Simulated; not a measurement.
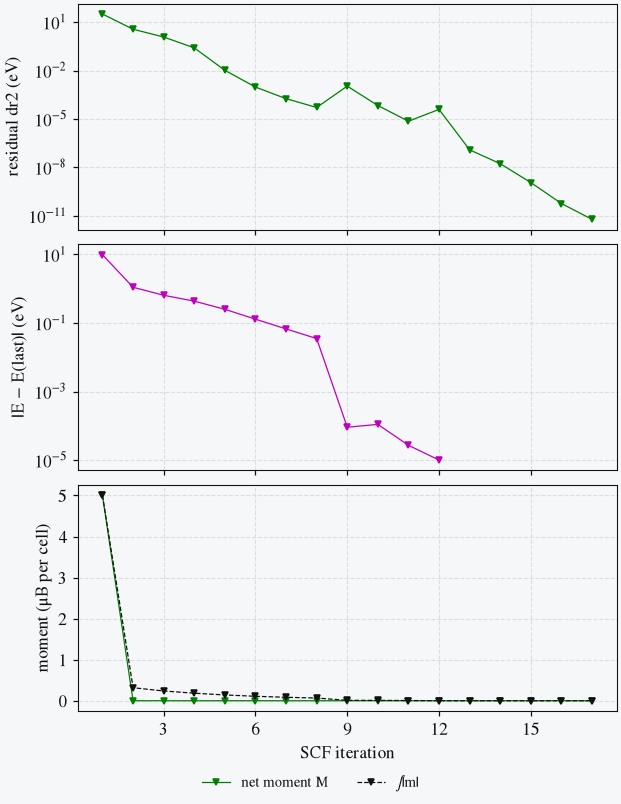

Plot: SCF iterations of a calculation: density residual dr2, distance of the Harris–Foulkes energy from its last value, magnetic moments. The run: NaCNO (Cm, 4 atoms in the cell), by the program, DFT PBEsol, scalar-relativistic, plane waves, PAW; cutoff 170 eV, 4×4×4 k-mesh, Gaussian smearing of 0.1 eV, collinear spins. Energy differences below 3 × 10⁻⁶ eV aren't drawn. dr2 is the charge part; the magnetisation has a residual of its own.

It converged, after 17 iterations. The residual falls unevenly and jumps up by a factor of two or more twice on the way down, most sharply at step 9 (by a factor of about 20). The program keeps the magnetisation out of the quasi-Newton mixer until iteration 7 and then restarts the mixer with it. The residual starts near 30 and ends near 6 × 10⁻¹² eV. The net moment goes from 5.0 to 0.0 μB per cell. ∫|m| ends at 0.0 μB, so the magnetism dies out.

The PBEsol single point behind this (4 atoms in its input) took 11 s (wall time) on one thread (processor not recorded). The command was `dft run input.yaml --threads 1 --pin off --max-ram 1331MiB --backend cpu --events-out ev --progress --plain --runs-dir out`. The program was a development build.
